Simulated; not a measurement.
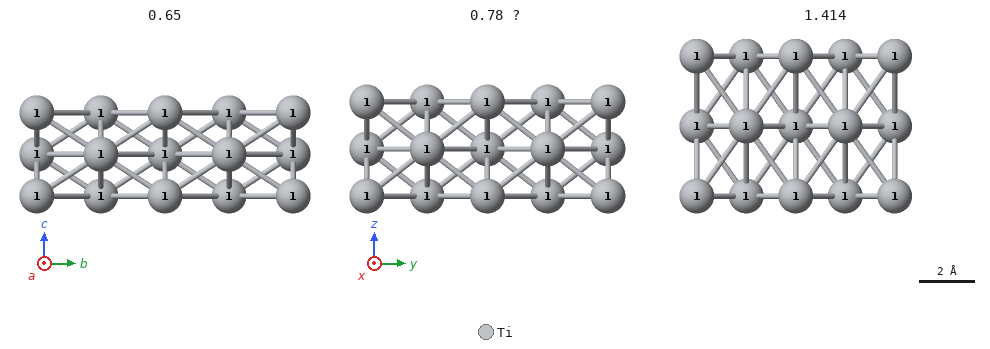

A crystal of Ti (Fm-3m): the ratio of the cell's length along z to its lengths across, counted as 1 for the reference, is changed at fixed volume (a tetragonal or Bain path), with the atoms kept at their fractional coordinates. x, y and z are the Cartesian axes of the input. Style: ball-and-stick. Shown: the conventional cell (4 times the calculation's cell), repeated 2 × 2 × 1 with one cell outlined, along the a axis. Lengths and directions refer to the drawn axes.

These are results of an electronic-structure code, DFT LDA, scalar-relativistic, plane waves, PAW, not measurements. Set-up: plane-wave cutoff 420 eV; k-point mesh 22 × 22 × 22; occupations gaussian; smearing width 0.15 eV; no spin polarisation. Energies (free energies at the smearing named) are counted from the cell as listed in its source, which wasn't relaxed.

```csv
axial ratio over its reference value,ΔE (meV/atom)
0.650,34.2
0.707,41.1
0.780,?
0.850,23.1
0.920,7.5
1.000,0.0
1.100,9.2
1.200,30.1
1.300,63.0
1.414,119.7
```

Question: Estimate the missing energy from the other rows, and compare with the calculation.

Answer: A straight line between the two neighbours gives 31.9 meV/atom. A cubic through the four nearest rows (0.650, 0.707, 0.850, 0.920) gives, with Lagrange weights, (−0.2324)(34.2) + (0.7338)(41.1) + (0.6636)(23.1) + (−0.1650)(7.5) = 36.3 meV/atom. The calculation gives 36.1 meV/atom, so the cubic is 0.2 meV/atom too high and the straight line 4.2 meV/atom too low, as the curve bends downwards here.

The whole profile:

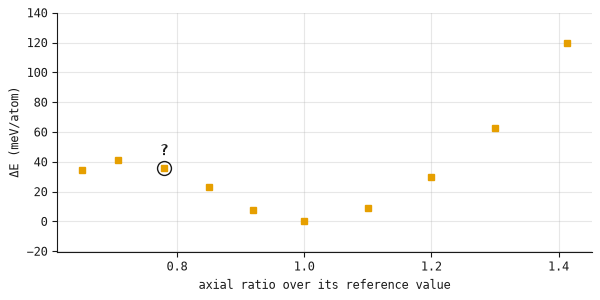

Run times: 10 of the runs behind this (LDA single point) needed 2.5 to 7 s of wall time each (median 6.5 s), on one thread (processor not recorded). Launch command: `dft run input.yaml --threads 1 --pin off --max-ram 1228MiB --backend cpu --events-out ev --progress --plain --runs-dir out`. The program was a development build.
